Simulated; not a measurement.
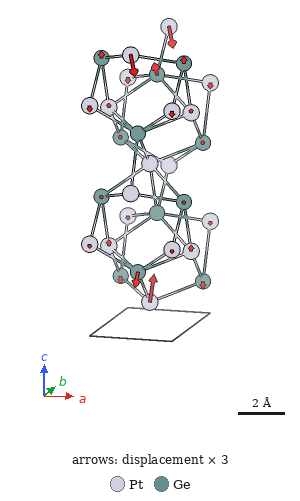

This is a relaxation of a slab of composition GePt (cut from the Pnma phase). The starting structure is drawn; red arrows show the displacements, magnified 3 times.

The picture is a ball-and-stick view of the cell of the calculation, outlined in the plane, without the vacuum (origin shifted), seen slightly off an axis.

The slab is the (0 0 1) face of GePt.

Theory: DFT PBE, scalar-relativistic, plane waves, PAW. (plane-wave cutoff 420 eV; k-point mesh 9 × 6 × 1; occupations gaussian; smearing width 0.1 eV; no spin polarisation; dipole correction; atoms relaxed in a fixed cell; force threshold 0.02 eV/Å; at most 60 steps)

Question: Which element moves most?

Answer: Platinum: up to 0.44 Å, against 0.26 Å for germanium.

Question: What happened in the run?

Answer: The energy falls by 1.143 eV per cell of the calculation in 4 accepted moves (5 points after the start). The largest force component goes from 1.7 to 0.016 eV/Å. The line search rejected the trial step at point 4 of the run, counted from 0. The largest moves relative to the layer's centre, 0.44 Å, are those of Pt atoms. Largest moves by element: Pt 0.44 Å, Ge 0.26 Å. The cell stays as it was. Some distances before and after: Ge–Pt 2.702 → 2.466 Å, Ge–Pt 2.702 → 2.898 Å, Ge–Pt 2.512 → 2.659 Å, Ge–Pt 2.678 → 2.589 Å. Bond angles that change, for instance: Ge–Pt–Ge 108.9° → 123.1°, Pt–Ge–Pt 119.9° → 108.7°, Pt–Ge–Pt 87.7° → 98.8°. The run took 5.9 min on 8 threads of Arm Neoverse N1 (shared host), peak memory 3.9 GiB.
